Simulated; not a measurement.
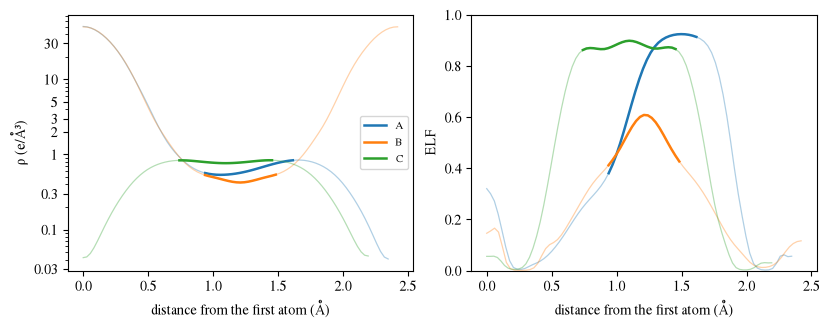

Figure 1: GaP. Valence electron density and ELF along straight lines between neighbouring atoms. Thin, pale parts lie inside the atomic spheres.

Space group C2/m; a point of a scan over the structure, not its minimum; a cell that goes back to a database of computed crystals (as listed there, or changed since), not necessarily the ambient phase; not relaxed (largest force 0.4 eV/Å); PAW files of the earlier set (soft_1).

Theory: DFT LDA, scalar-relativistic, plane waves, PAW.

Core electrons are frozen (PAW), and the valence fields are smoothed inside the atomic spheres.

Which curve belongs to which contact (Ga–Ga, Ga–P and P–P)? The first atom named is at distance zero.

Curve A: Ga–P (2.35 Å): the density is about 0.56 e/Å³ at the midpoint; the ELF peaks at about 0.90 in the valence shell of P, 0.9 Å from its nucleus, and is about 0.75 at the midpoint. Curve B: Ga–Ga (2.42 Å): ρ at the midpoint is about 0.42 e/Å³; the ELF peaks at about 0.60 between the atoms. Curve C: P–P (2.19 Å): ρ is about 0.77 e/Å³ halfway; the ELF peaks at about 0.90 between the atoms.

Run time: the LDA single point behind this (12 atoms in its input) took 26 s (wall time) on 2 threads of Intel Xeon 6975P-C (Granite Rapids), with a peak memory of 0.99 GiB. Launch command: `dft run input.yaml --threads 2 --pin off --max-ram 4096MiB --backend cpu --events-out ev --progress --plain --runs-dir out`. The host was shared, and the program was a development build.
